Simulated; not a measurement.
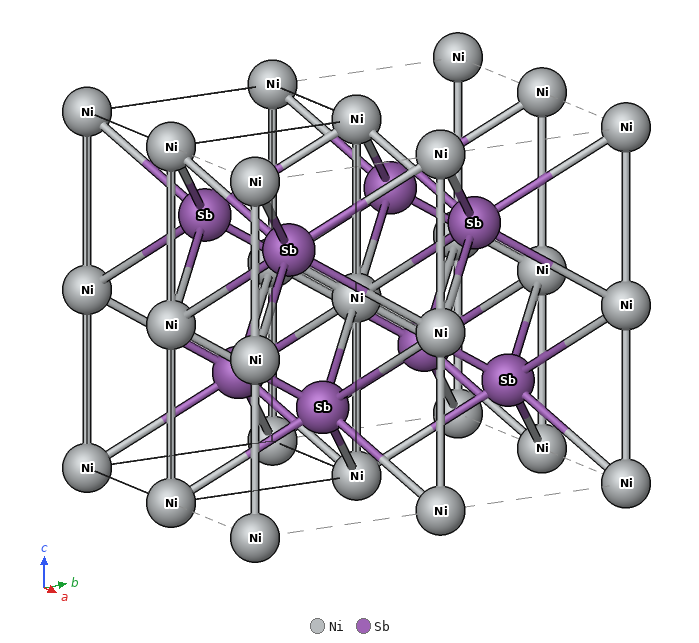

Structure drawing (ball-and-stick), viewed slightly off an axis. A 2×2×1 array of cells is drawn; the conventional unit cell has the solid edges. Cell: a = 3.928 Å, b = 3.928 Å, c = 5.120 Å, α = 90.00°, β = 90.00°, γ = 120.00°.

Write a short crystallographic description.

- It has the composition NiSb.
- Its lattice is primitive hexagonal, its space group P6_3/mmc (No. 194).
- Prototype: nickel arsenide (NiAs) type.
- In the cell are 2 Ni, 2 Sb, which makes 2 formula units.
- About every Ni there are six Sb and two Ni in a distorted cubic arrangement (about 2.6 Å to Sb, 2.6 Å to Ni). Around each Sb lie six Ni at about 2.6 Å.
- The bonds build a three-dimensional framework.

The model was built from a structure as deposited in the Crystallography Open Database. Earlier steps of the study may have refined or changed the cell and positions. The program was used for an electronic-structure calculation on it.

At this level of theory the cell isn't at rest (stretched, at -5 GPa), so its distances can differ from those at equilibrium, the more so the softer the solid.

Run time: the run behind this (4 atoms in its input) took 22 s of wall time on 2 threads of Arm Neoverse V1, with a peak memory of 0.55 GiB. Launch command: `dft run input.yaml --threads 2 --pin off --max-ram 6144MiB --backend cpu --events-out ev --progress --plain --runs-dir out`. The host was shared, so the time is rough. The program was a development build.
